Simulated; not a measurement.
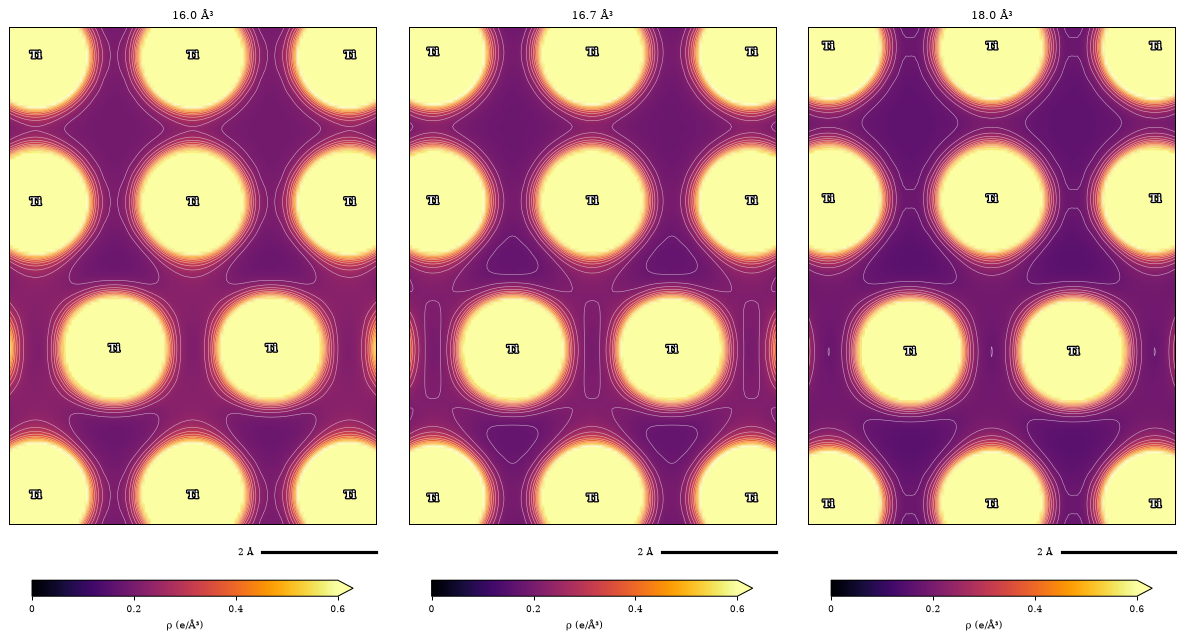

Ti. The valence pseudo-density of cells scaled evenly to different volumes (given per atom above each panel), on the (110) plane of each (indices in the axes of the cell below), at one length scale and on one colour scale.

A structure from a database of computed crystals, not necessarily the ambient phase.

The calculation used Kohn-Sham DFT of a periodic cell, PBEsol, built-in PAW.

In a PAW calculation such maps are meaningful between the atoms, not at the nuclei.

The largest cell:

```yaml
crystal:
  lattice:
    - [4.65695, 0.00000, 0.00000]
    - [-2.32848, 4.03304, 0.00000]
    - [0.00000, 0.00000, 2.88167]
  atoms:
    - { symbol: Ti, position: [0.66667, 0.33333, 0.50000] }
    - { symbol: Ti, position: [0.33333, 0.66667, 0.50000] }
    - { symbol: Ti, position: [0.00000, 0.00000, 0.00000] }
```

| volume (Å³/atom) | Ti–Ti contact in the plane (Å) | ρ at its midpoint (e/Å³) | pressure (GPa) | 
| --- | --- | --- | --- |
| 16.00 | 2.583 | 0.237 | 3.7 | 
| 16.68 | 2.619 | 0.225 | −1.5 | 
| 17.02 | 2.637 | ? | ? | 
| 18.04 | 2.689 | 0.203 | −9.3 | 

Question: What values belong in the row with question marks?

Answer: Over the known rows ln ρ falls by 1.46 per Å of Ti–Ti distance (a least-squares line), which gives 0.219 e/Å³ at 2.637 Å; the calculation gives 0.219 e/Å³. For the pressure, a straight line in volume between the neighbouring rows gives −3.5 GPa; the calculation gives −3.7.

Run times: 4 timed runs behind this (PBEsol single point; inputs of 3 atoms) took 2.6 to 3.1 s of wall time each, on one thread of Intel Xeon at 2.3 GHz. Launch command: `dft run input.yaml --threads 1 --pin off --max-ram 3584MiB --backend cpu --events-out ev --progress --plain --runs-dir out`. The hosts were shared, and the program was a development build.
